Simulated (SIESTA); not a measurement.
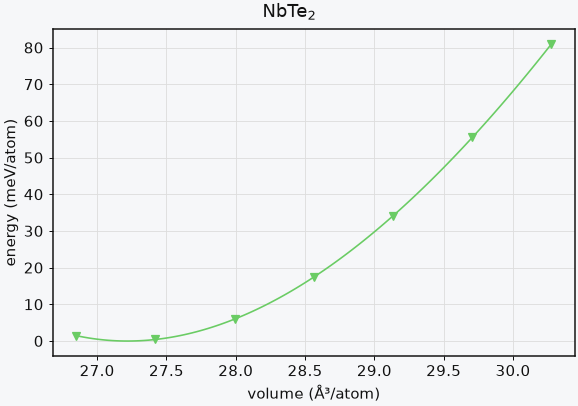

The figure shows the energy against volume for NbTe₂, space group P-3m1 (No. 164).

Structure:
```yaml
crystal:
  lattice:
    - [3.72046, 0.00000, 0.00000]
    - [-1.86023, 3.22202, 0.00000]
    - [0.00000, 0.00000, 7.14827]
  atoms:
    - { symbol: Te, position: [0.33333, 0.66667, 0.25437] }
    - { symbol: Te, position: [0.66667, 0.33333, 0.74563] }
    - { symbol: Nb, position: [0.00000, 0.00000, 0.00000] }
```

How it was computed, with SIESTA 5.4.2: DFT in numerical atomic orbitals with pseudopotentials, no spin polarisation; energies at scaled volumes of the given cell, shape and fractions fixed, counted from the fit's minimum, third-order Birch-Murnaghan fit. Level: LDA.

```
         setting                                                                     value
          k mesh                                                                     8×8×4
     occupations                                                               Fermi–Dirac
  smearing width                                                                   0.05 eV
      potentials  PseudoDojo 0.4 standard, converted to PSML, two zetas on semicore shells
program settings                                             basis DZP, mesh cutoff 800 Ry
```

This calculation gives: equilibrium volume 27.22 Å³/atom and bulk modulus 92.0 GPa.

Now the level changes from LDA to PBEsol. What happens?

The equilibrium volume rises from 27.22 to 27.75 Å³/atom (+1.9 %) and the bulk modulus falls from 92.0 to 86.6 GPa (−5.9 %).

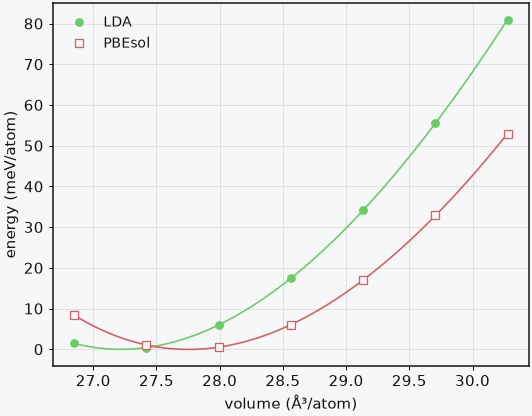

The two results together.

For both, limits of the calculation: mulliken charges of long orbitals; shape and atomic fractions are frozen while scaling, which makes layered, chain and framework solids too stiff.

V0 and the bulk modulus come from third-order Birch–Murnaghan fits.

Wall time of the runs with 3 atoms in the input: LDA single point (7 runs), 75 to 87 s each; PBEsol single point (7 runs), 79 to 93 s each; LDA equation of state, 9.5 min; PBEsol equation of state, 10 min. They ran on one thread of Arm Neoverse V1. Each time covers all that its run computed. The hosts were shared, so the times are rough.
